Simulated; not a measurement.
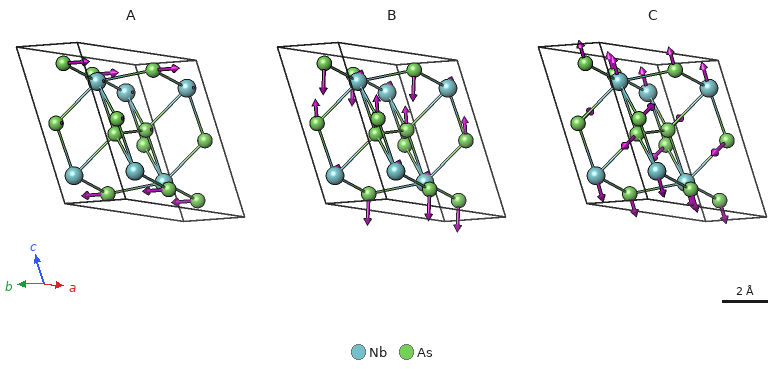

Modes of solid NbAs2, space group C2/m (No. 12), at the zone centre. Displacements are drawn as purple arrows; their common scale and sign are arbitrary. A ball-and-stick model of the conventional cell (2 times the calculation's cell), seen from a free direction. Lengths and directions refer to the drawn axes.

Theory: DFT PBEsol, scalar-relativistic, plane waves, PAW.

The frequencies depend somewhat on the k-mesh and the smearing.

> Which are infrared-active and which Raman-active?

A is B_g, Raman-active by symmetry (164 cm⁻¹). B is B_u, infrared-active by symmetry (189 cm⁻¹). C is A_g, Raman-active by symmetry (234 cm⁻¹). The crystal has a centre of inversion, so no mode is both. In a metal the free carriers screen the infrared response.

Timing: a run of the PBEsol phonon calculation behind this took 7 min of wall time on 2 threads of Intel Xeon 6975P-C (Granite Rapids), with a peak memory of 4 GiB. The host was shared, and the program was a development build.
